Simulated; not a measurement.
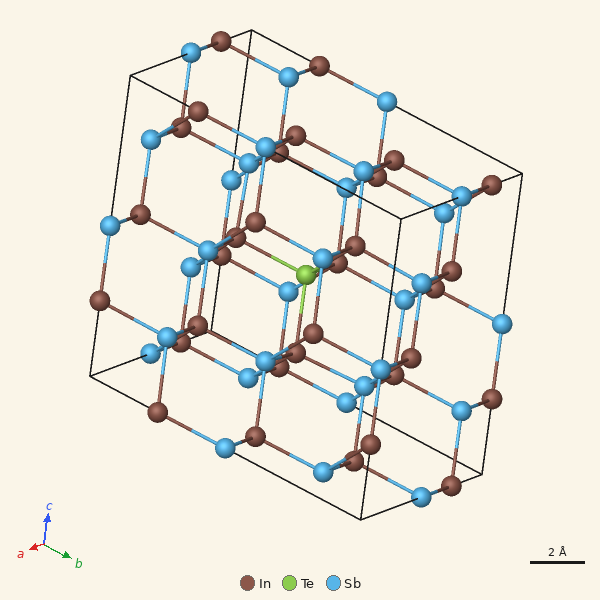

Crystal structure, ball-and-stick style, seen slightly off an axis. The wireframe shows the supercell. The host is InSb, in a cell of 32 sites, and the cell is neutral.

**What imperfection does the supercell contain?**

Tellurium on an antimony site (a substitutional impurity). It is bonded to four In in a tetrahedral arrangement at about 3.0 Å.

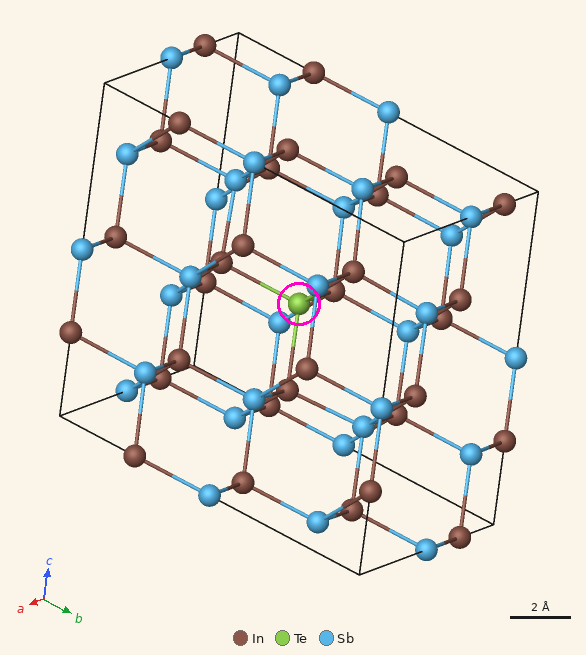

The same cell with a ring at the defect's site.

The atoms were relaxed in the host's cell with DFT PBE, scalar-relativistic, plane waves, PAW.

Timing: the PBE relaxation behind this (32 atoms in its input) took 4.9 min (wall time) on 4 threads of Arm Neoverse V1, with a peak memory of 5 GiB. The machine was shared, so the time is rough. The program was a development build.
